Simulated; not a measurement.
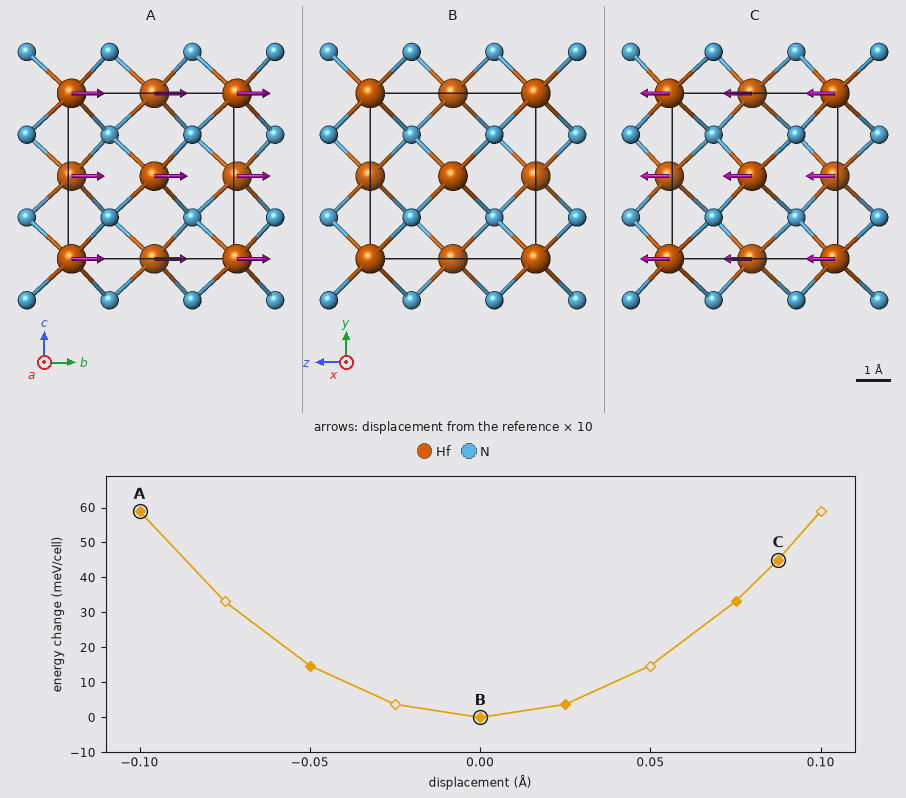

Crystalline HfN (F-43m): the whole Hf sublattice is shifted rigidly, along Cartesian [0 0 1], all else fixed. The lettered frames are marked on the plot. Hollow markers are points alike by symmetry, not computed again. The picture is a ball-and-stick view of the conventional cell (4 times the calculation's cell), seen along the a axis. Purple arrows: displacements from the reference. Lengths and directions refer to the drawn axes.

The calculation used DFT r2SCAN, scalar-relativistic, plane waves, PAW. (plane-wave cutoff 500 eV; k-point mesh 16 × 16 × 16; occupations gaussian; smearing width 0.15 eV; no spin polarisation). Energies (free energies at the smearing named) are counted from the cell as listed in its source, which wasn't relaxed.

Q: Read off the main features of the energy profile.

A: The lowest computed point lies at the displacement 0.00 Å (0.0 meV/cell). A fit over the points gives a curvature at zero of about 12 eV/Å² per cell. The well is symmetric. At the highest point the shortest interatomic distance is 2.07 Å, against 2.13 Å in the reference. The distortion takes the space group from F-43m to Imm2.

Time and hardware: 6 of the runs behind this (r2SCAN single point; inputs of 2 atoms) took 71 s to 2.2 min of wall time each (median 2.1 min), on one thread of AMD EPYC (Zen 3) or Intel Xeon at 2.5 GHz (Skylake/Cascade Lake). The hosts were shared, and the program was a development build.
